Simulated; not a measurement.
The coordinates of a crystal:

```cif
data_structure
_symmetry_space_group_name_H-M 'P 1'
_symmetry_Int_Tables_number 1
_cell_length_a 4.7431
_cell_length_b 4.7431
_cell_length_c 4.7431
_cell_angle_alpha 90.000
_cell_angle_beta 90.000
_cell_angle_gamma 90.000
_cell_volume 106.70
loop_
_atom_site_label
_atom_site_type_symbol
_atom_site_fract_x
_atom_site_fract_y
_atom_site_fract_z
_atom_site_occupancy
Zr1 Zr 0.50000 0.00000 0.00000 1
N1 N 0.00000 0.00000 0.00000 1
Zr2 Zr 0.50000 0.50000 0.50000 1
N2 N 0.00000 0.50000 0.50000 1
Zr3 Zr 0.00000 0.00000 0.50000 1
N3 N 0.50000 0.00000 0.50000 1
Zr4 Zr 0.00000 0.50000 0.00000 1
N4 N 0.50000 0.50000 0.00000 1
```

Work out the structure from the coordinates.

Answer. The structure is one of ZrN. The symmetry is that of Fm-3m (No. 225), on a face-centred cubic lattice. Its structure type: rock salt (NaCl type). It has 8 atoms to the cell (4 Zr, 4 N). Each Zr atom is coordinated by six N in an octahedral arrangement at 2.37 Å. N is coordinated by six Zr in an octahedral arrangement at 2.37 Å. Not all metal-metal contacts are counted. The bonds build a three-dimensional framework.

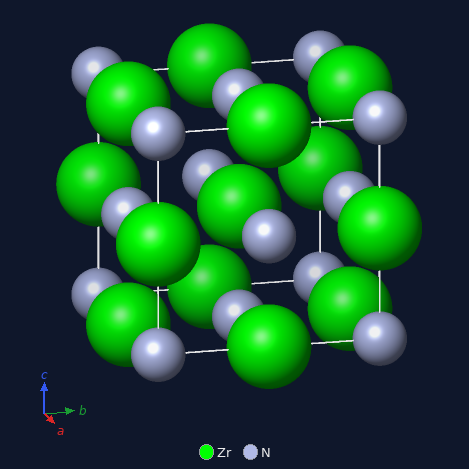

View slightly off an axis, drawn as a spheres-only model. The parallelepiped is the conventional unit cell. Colours: zirconium green, nitrogen light blue.

The initial geometry was a structure as deposited in the Crystallography Open Database. The cell was then strained or its atoms displaced on purpose. An electronic-structure calculation with the program was run on it.

At this level of theory the cell isn't at rest (stretched, at -19 GPa), so its distances can differ from those at equilibrium, the more so the softer the solid.

Cost: the PBE single point behind this (2 atoms in its input) needed 2.9 s of wall time on one thread of Arm Neoverse V1. Launch command: `dft run input.yaml --threads 1 --pin off --max-ram 2560MiB --backend cpu --events-out ev --progress --plain --runs-dir out`. The host was shared, and the program was a development build.
